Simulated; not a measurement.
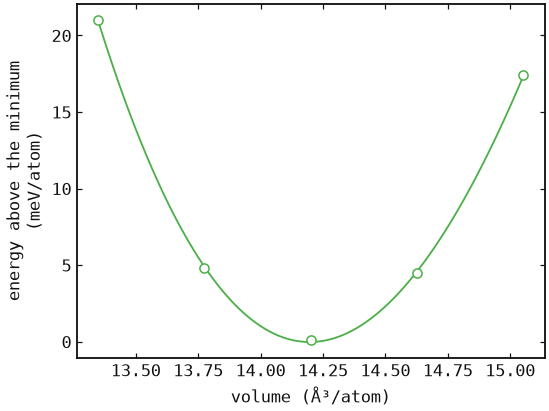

The picture above shows the energy above the minimum against volume.

How it was computed, with an electronic-structure code: third-order Birch-Murnaghan fit to density functional energies at scaled volumes of the given relaxed cell, shape and atoms relaxed at each volume (as far as symmetry leaves them free); energies count from the fitted minimum; plane waves with PAW datasets, Γ-centred k mesh. Level: PBEsol, no spin polarisation.

Question: For which of these solids was it computed?
A. SnAu, P6_3/mmc (No. 194)
B. GaSe, R3m (No. 160)
C. P, Pm-3m (No. 221)

Answer: C, P: energy above the minimum from 0.1 meV/atom to 21.0 meV/atom, V0 14.2 Å³/atom, B0 119 GPa. The others give: GaSe, energy above the minimum from 0.0 meV/atom to 5.4 meV/atom, V0 24.83 Å³/atom, B0 12.3 GPa; SnAu, energy above the minimum from 0.1 meV/atom to 116.9 meV/atom, V0 22.59 Å³/atom, B0 88.7 GPa.

For GaSe, limits of the calculation: pressure derivative unusual.

For P, limits of the calculation: lies under the reference phase in this functional.

Wall-clock times, where recorded: PBEsol fixed-volume relaxation (15 runs), 4.8 s to 2.5 min each; PBEsol cell relaxation (3 runs), 22 s to 17 min each. They ran on one thread of various AMD EPYC and Intel Xeon processors. Each time covers all that its run computed. The hosts were shared with other jobs. The program was a development build.
